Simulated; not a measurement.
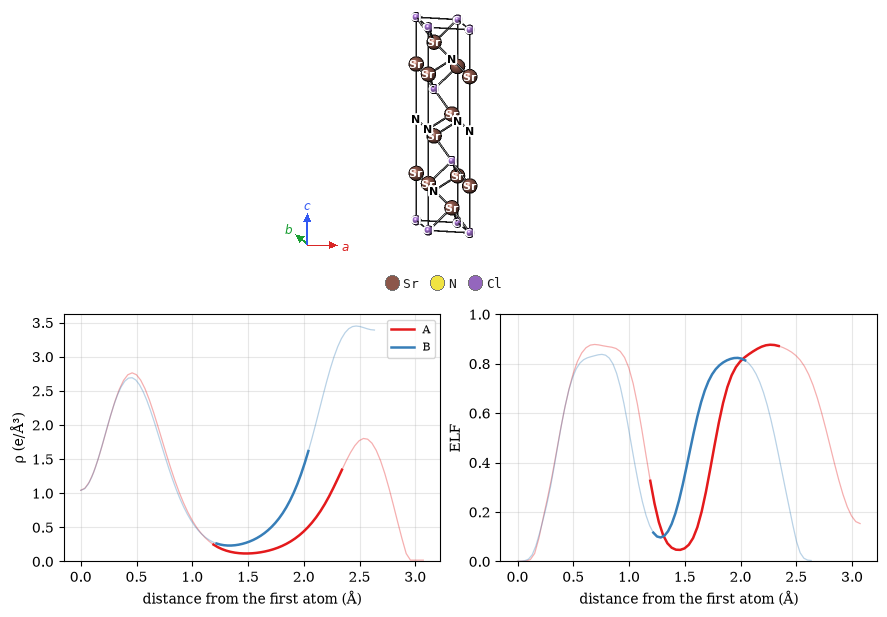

Sr2NCl. Valence charge density (pseudo) and electron localisation function along straight lines between neighbouring atoms. Thin, pale parts lie inside the atomic spheres. The structure is drawn too.

Space group R-3m.

All numbers below come from DFT r2SCAN, scalar-relativistic, plane waves, PAW.

The density is the valence pseudo-density of a PAW calculation; it isn't the true density close to the nuclei.

Input file:

```
crystal:
  lattice:
    - [1.9990961907, 1.1541787238, 6.5892469945]
    - [-1.9990961907, 1.1541787238, 6.5892469945]
    - [0.0, -2.3083574477, 6.5892469944]
  atoms:
    - { symbol: Sr, position: [0.2308, 0.2308, 0.2308] }
    - { symbol: Sr, position: [0.7692, 0.7692, 0.7692] }
    - { symbol: "N", position: [0.5, 0.5, 0.5] }
    - { symbol: Cl, position: [0.0, 0.0, 0.0] }
basis:
  ecutwfc: 500
kpoints:
  mp_grid: { grid: [12, 12, 12] }
hamiltonian:
  xc: r2scan
scf:
  occupations: { method: gaussian, width: 0.05 }
output:
  forces: true
  stress: true
  eigenvalues: true
  write_density: true
  write_potential: true
  elf: true
  volumetric_format: npy
```

Launched as:

```sh
dft run input.yaml --threads 1 --pin off --max-ram 2560MiB --backend cpu --events-out ev --progress --plain --runs-dir out
```

Below, planes, directions and counts refer to the conventional cell (a = 4.00 Å, b = 4.00 Å, c = 19.77 Å, α = 90.00°, β = 90.00°, γ = 120.00°).

Question: Which curve belongs to which contact (Sr–Cl and Sr–N)? The first atom named is at distance zero.

Answer: Curve A: Sr–Cl (3.07 Å): ρ is about 0.12 e/Å³ halfway; the ELF peaks at about 0.90 in the valence shell of Cl, 0.8 Å from its nucleus, and drops to about 0.05 between the two atoms; a closed-shell, largely ionic contact. Curve B: Sr–N (2.63 Å): ρ is about 0.23 e/Å³ halfway; the ELF is about 0.10 at the midpoint: an ionic contact with no shared pair.

Run time: the r2SCAN single point behind this (4 atoms in its input) took 69 s of wall time on one thread of Arm Neoverse V1, with a peak memory of 0.78 GiB. The host was shared with other jobs. The program was a development build.
